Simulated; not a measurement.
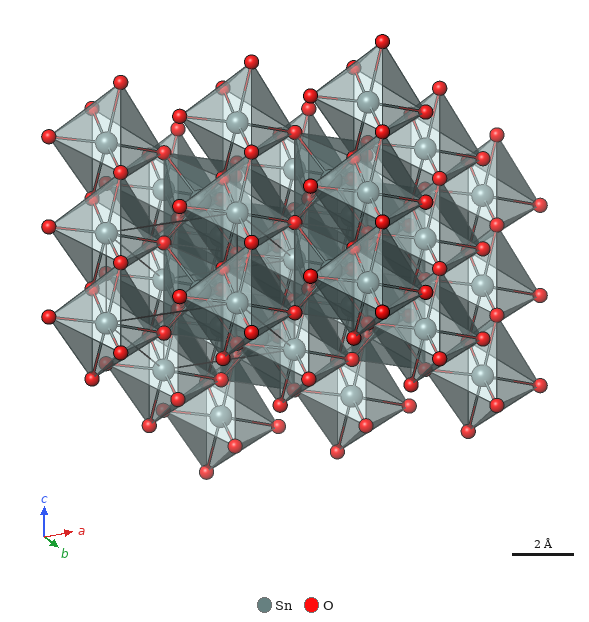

*The structure (polyhedral view of the cell of the calculation, repeated 2 × 2 × 2, seen at an oblique angle; polyhedra are completed across the faces of the cell). An atom can appear more than once, as a periodic image.*

**Run report: SnO2, single-point calculation**

The run: single-point calculation of SnO2 (6 atoms in the cell). Method and program: DFT LDA, scalar-relativistic, plane waves, PAW, PAW set soft_1, no spin polarisation.

The structure derives from a Materials Project entry. Figures and captions count atoms from 1; the log counts them from 0 in places.

The program's output:
```
Warning: [file] the record states the generating functional pbe (its physics header spells it `PBE`), which answers neither for hamiltonian.xc's functional nor for the lda family's — results may be inconsistent (PPs are generated against a specific XC)
Warning: [file] the record states the generating functional pbe (its physics header spells it `PBE`), which answers neither for hamiltonian.xc's functional nor for the lda family's — results may be inconsistent (PPs are generated against a specific XC)
Engine: dft, x86_64-unknown-linux-gnu
Pseudopotentials: kind: paw
Pseudopotential: Sn, paw, valence charge 14, recommended cutoff 420 eV (normal), [file]
Pseudopotential: O, paw, valence charge 6, recommended cutoff 420 eV (normal), [file]
Functional definition: SPW92
  exchange = slater_x
  correlation = pw_c
Crystal: 6 atoms, lattice volume = 71.053 Å³
Basis set: ecut = 520 eV, 1931 PW (Γ)
Bands: 32, of which v1, the nominal top of the filled ones, is band 26 counted from 1 (25 counted from 0)
Symmetry: 4 space group operations
Space group: P21212 (ITA 18), of the structure as read, at distance tolerance 4.1e-5 Å
k-points: 80 of 288 (time reversal used)
Non-local potential: Sn, projectors of the file, l = 0: 2, l = 1: 2, l = 2: 2, l = 3: 1
Non-local potential: O, projectors of the file, l = 0: 2, l = 1: 2, l = 2: 1
PAW form: soft (Blöchl's): semilocal exchange-correlation on the pseudo side does not see the compensation charge
PAW frozen core: Sn, regenerated for the run's functional, and the local potential with it (the file was generated under x = pbe(κ = 0.804, μ = 0.2195149727645171), c = pbe(β = 0.06672455060314922))
PAW frozen core: O, regenerated for the run's functional, and the local potential with it (the file was generated under x = pbe(κ = 0.804, μ = 0.2195149727645171), c = pbe(β = 0.06672455060314922))
PAW one-centre angular grid: Sn, 590 points (default); XC on 64 Gauss nodes
PAW one-centre angular grid: O, 110 points (default); XC on 64 Gauss nodes
Initial density: superposition of atomic densities (chi_scale 0.1, normalization cell, long waves kept (reshape's long-wave potential 0.00 eV rms))
Initial wavefunctions: pseudopotential atomic-orbital guess
Functional: x = slater, c = lda
SCF iter   1: F=—  HF=-13981.084595 eV  |F-HF|=—  |Δ(HF+E_count)|=         —  Δρ=7.06e-2  dr2=2.71e0  ethr=3.10e-3  ⟨swp⟩=6.1  Hψ=11707  notcnv=0
preconditioner: auto → Resta (q_TF=auto, 2.590 Å⁻¹)  ε∞=3.5  [insulator: Δε(μ)=1.605 eV  Ē_g=19.987 eV  σ=0.050 eV  W_gap=1.00  n_scr=18 (ndim 8)  ℏωp=31.8 eV  f_vac=0.000  D(μ)=0.00/eV (n_scr^D=0)  ε∞_Penn≈3.5]
SCF iter   2: F=—  HF=-13980.516578 eV  |F-HF|=—  |Δ(HF+E_count)|=   5.68e-1  Δρ=3.51e-2  dr2=6.60e-1  ethr=3.10e-3  ⟨swp⟩=3.0  Hψ=5614  notcnv=0  defer=146
SCF iter   3: F=—  HF=-13980.337964 eV  |F-HF|=—  |Δ(HF+E_count)|=   1.79e-1  Δρ=5.07e-3  dr2=1.56e-2  ethr=1.27e-3  ⟨swp⟩=2.7  Hψ=4410  notcnv=0  defer=146
SCF iter   4: F=—  HF=-13980.336283 eV  |F-HF|=—  |Δ(HF+E_count)|=   1.68e-3  Δρ=8.87e-4  dr2=3.66e-4  ethr=3.00e-5  ⟨swp⟩=2.7  Hψ=4529  notcnv=0  defer=146
SCF iter   5: F=—  HF=-13980.336390 eV  |F-HF|=—  |Δ(HF+E_count)|=   1.07e-4  Δρ=1.27e-4  dr2=1.19e-5  ethr=7.03e-7  ⟨swp⟩=2.1  Hψ=4012  notcnv=0  defer=146
SCF iter   6: F=—  HF=-13980.336388 eV  |F-HF|=—  |Δ(HF+E_count)|=   2.55e-6  Δρ=2.53e-5  dr2=4.58e-7  ethr=2.28e-8  ⟨swp⟩=2.2  Hψ=3739  notcnv=0  defer=146
SCF iter   7: F=-13980.336388 eV  HF=-13980.336388 eV  |F-HF|=2.24e-8  |Δ(HF+E_count)|=   6.87e-8  Δρ=7.14e-6  dr2=3.11e-8  ethr=1.92e-10  ⟨swp⟩=16.2  Hψ=22331  notcnv=0
SCF 1 converged in 7 iterations: F = -13980.336388 eV  dr2 = 3.11e-8
  greatest PAW one-centre occupation: 0.998 electrons in one spin orbital (limit 2), on the Sn atom at site 0 (counted from 0), in its partial waves of l = 2
```

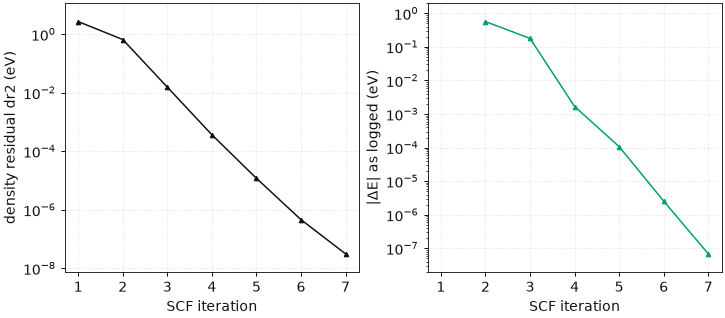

*Convergence of the self-consistent field: density residual dr2 and size of the energy change against the SCF iteration.*

The residual falls at every step.

```
SCF converged after 7 iterations
Free energy (F): -13980.336388 eV
Harris-Foulkes:  -13980.336388 eV  (|F-HF|=2.24e-8)
Internal energy: -13980.336388 eV  (E = F + TS)
E sigma→0 (E₀):  -13980.336388 eV
Fermi energy:    9.892453 eV
--- Per-component energies (eV) ---
  E_band       = -124.098650
  E_kinetic    = 1017.360434
  E_local      = -3162.845253  (includes V_loc(G=0)·N_el)
  E_nonlocal   = 519.403162
  E_hartree    = 1433.748454
  E_xc         = -530.029109
  E_vxc        = -523.186466  (∫ρ·V_xc dr)
  E_paw        = -9068.223166  (= ΣΔE_a)
  E_vpaw       = -842.326373  (= ΣTr[D̂ρ^β])
  E_aug_tail   = 0.001043  (compensation charges beyond the density's cutoff)
  E_ewald      = -4190.989421
  E_core_change = 1.237468  (= ΣΔE_core)
  E_smearing   = -0.000000  (= −TS)
  E_closure    = 0.000000  (closes the sum)
  Σ components = -13980.336388   (vs F -13980.336388, Δ=0.00e0)
--- Forces (eV/Å), atoms counted from 1 ---
  atom   1  Sn     0.00000000     0.00000000    -1.61823962
  atom   2  Sn     0.00000000     0.00000000     1.61823962
  atom   3  O     -0.12540823    -0.12569263     1.38041932
  atom   4  O     -0.12540823     0.12569263    -1.38041932
  atom   5  O      0.12540823    -0.12569263    -1.38041932
  atom   6  O      0.12540823     0.12569263     1.38041932
  max |Σ_I F_I| component: 2.22e-16 eV/Å
--- Stress (GPa, compression-positive) ---
        1.503956       0.000000       0.000000
        0.000000       1.500789       0.000000
        0.000000       0.000000       1.310630
  P = ⅓ Tr σ = 1.4385 GPa (14.385 kbar)
--- Band table (eV; the first three rows and the last of 80) ---
  k-point 0: bands = ["-11.7206", "-10.9446", "-10.6916", "-10.6916", "-10.6560", "-10.5452", "-10.4936", "-10.3957", "-10.3791", "-10.3790", "-9.5314", "-7.4923", "-7.4920", "-5.6700", "1.0015", "5.1143", "5.1170", "5.2605", "6.0744", "7.2198", "7.3897", "8.0088", "8.0090", "8.5272", "8.5273", "9.3191", "10.4658", "15.1221", "15.4489", "15.4499", "19.4439", "19.7092"]
  k-point 1: bands = ["-11.6464", "-10.8522", "-10.8340", "-10.8340", "-10.6271", "-10.5572", "-10.4868", "-10.4002", "-10.4001", "-10.3964", "-9.4469", "-7.2509", "-7.2507", "-5.7857", "0.9728", "5.1256", "5.2582", "5.2607", "6.1772", "6.2329", "7.2625", "7.4345", "7.4347", "8.5559", "8.5561", "9.1851", "11.4166", "15.4219", "16.1006", "16.1015", "18.6252", "20.4735"]
  k-point 2: bands = ["-11.4530", "-11.1280", "-11.1280", "-10.7101", "-10.5555", "-10.5351", "-10.4689", "-10.4421", "-10.4421", "-10.3995", "-9.1510", "-6.7120", "-6.7119", "-6.1541", "0.9575", "4.5919", "4.9931", "5.5876", "5.5889", "6.4204", "6.4216", "6.4754", "6.7868", "8.4589", "8.4594", "8.8088", "13.0011", "15.8521", "17.5278", "17.5286", "18.0925", "20.7385"]
  k-point 79: bands = ["-11.4790", "-11.4790", "-10.9908", "-10.9908", "-10.4992", "-10.4992", "-10.4163", "-10.4163", "-10.3796", "-10.3796", "-7.4922", "-7.4922", "-6.0820", "-6.0820", "1.1370", "1.1370", "4.1489", "4.1489", "6.6509", "6.6509", "6.8492", "6.8492", "8.3449", "8.3449", "8.4517", "8.4517", "14.0138", "14.0138", "17.8953", "17.8953", "20.1657", "20.1657"]
```

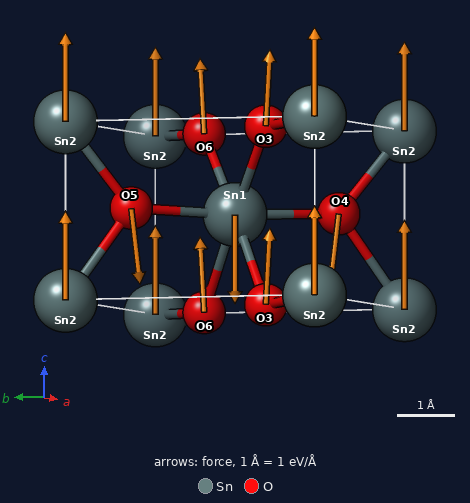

*Forces on the atoms as orange arrows (ball-and-stick view of the cell of the calculation, seen at an oblique angle; atoms are numbered from 1 in the order of the input).*

The largest act on Sn1, Sn2 (1.62 eV/Å); all 4 O atoms (1.39 eV/Å). The geometry is not a stationary point of this energy.

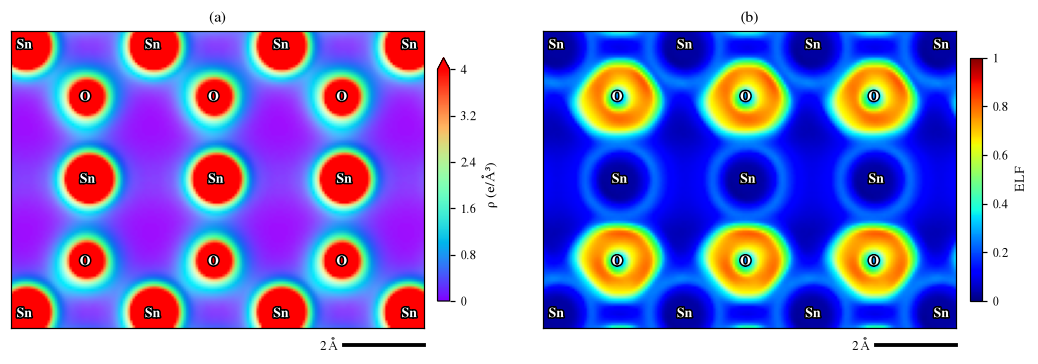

*(a) valence pseudo-density; (b) ELF on the (11̄0) plane of the conventional cell.*

Sn–O (1.99 Å): ρ is about 0.75 e/Å³ halfway; the ELF is about 0.30 at the midpoint. Sn–O (2.04 Å): ρ at the midpoint is about 0.66 e/Å³; the ELF is about 0.25 at the midpoint. Sn–O (2.12 Å): ρ at the midpoint is about 0.57 e/Å³; the ELF is about 0.25 at the midpoint. Away from the nuclei the density in this plane falls to 0.05 e/Å³ at its lowest. In a PAW calculation such maps are meaningful between the atoms, not at the nuclei.

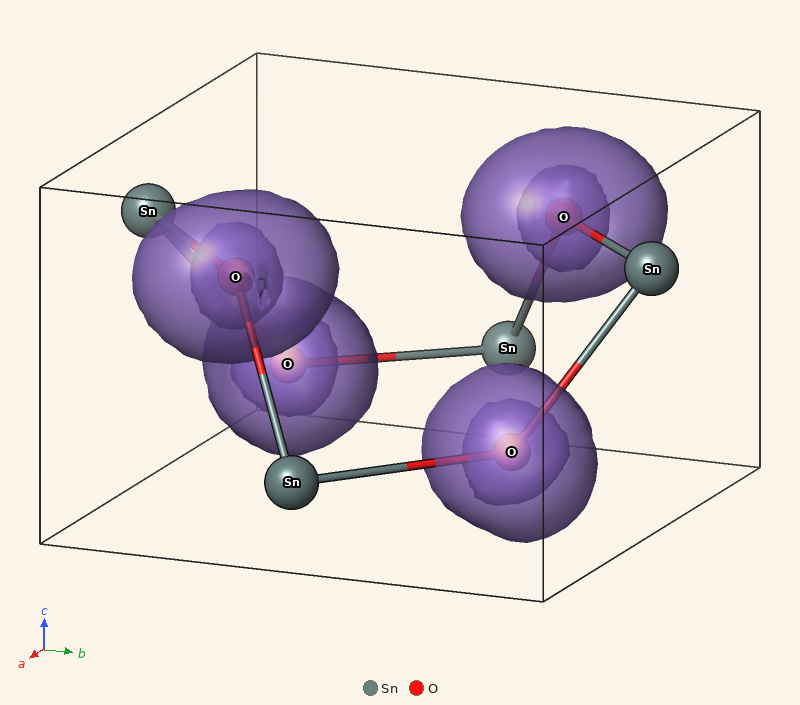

*Isosurface of the electron localisation function at 0.75 (purple), seen slightly off an axis. Only the valence region is drawn (cores and ρ < 0.01 e/Å³ removed). Sticks mark near contacts. The outline is the cell set on symmetry axes.*

Values along some short contacts: Sn–O (1.99 Å): the ELF is about 0.30 at the midpoint. Sn–O (2.04 Å): the ELF is about 0.25 at the midpoint.

The run was set up as follows.

Input file:
```yaml
crystal:
  lattice:
    - [4.7201335122, 0.0, 0.0]
    - [0.0, 4.7206343096, 0.0]
    - [0.0, 0.0, 3.1888226875]
  atoms:
    - { symbol: Sn, position: [0.5, 0.5, 0.5036858593] }
    - { symbol: Sn, position: [0.0, 0.0, -0.0036858593] }
    - { symbol: O, position: [0.305992035, 0.3061675039, -0.023519652] }
    - { symbol: O, position: [0.805992035, 0.1938324961, 0.523519652] }
    - { symbol: O, position: [0.194007965, 0.8061675039, 0.523519652] }
    - { symbol: O, position: [0.694007965, 0.6938324961, -0.023519652] }
basis:
  ecutwfc: 520.0
kpoints:
  mp_grid: { grid: [6, 6, 8] }
hamiltonian:
  xc: lda
  pseudopotentials: { kind: paw, paw: { folder: soft_1 } }
scf:
  occupations: { method: gaussian, width: 0.05 }
output:
  forces: true
  stress: true
  eigenvalues: true
  write_density: true
  write_potential: true
  elf: true
  volumetric_format: npy
```

Run as:
```bash
dft run input.yaml --threads 2 --pin off --max-ram 4096MiB --backend cpu --events-out ev --progress --plain --runs-dir out
```

Summary:

```json
{"quantity": "outcome", "value": "converged"}
{"quantity": "space group (tolerance 0.01 Å)", "value": "P-42₁m (113)"}
{"quantity": "electrons treated", "value": "52"}
{"quantity": "free energy", "value": "−13980.3364 eV"}
{"quantity": "Fermi energy", "value": "9.892 eV"}
{"quantity": "gap on the k-point mesh", "value": "1.15 eV"}
{"quantity": "pressure", "value": "1.44 GPa"}
{"quantity": "largest force (length of the vector)", "value": "1.618 eV/Å"}
{"quantity": "hardware", "value": "2 threads of Intel Xeon @ 2.90GHz (Ice Lake), 192 GiB of memory available, shared host"}
{"quantity": "wall time", "value": "12 s (CPU time 22 s)"}
{"quantity": "peak memory", "value": "0.49 GiB"}
```

Remarks:

Warnings of the run: the PAW datasets were made with another functional.
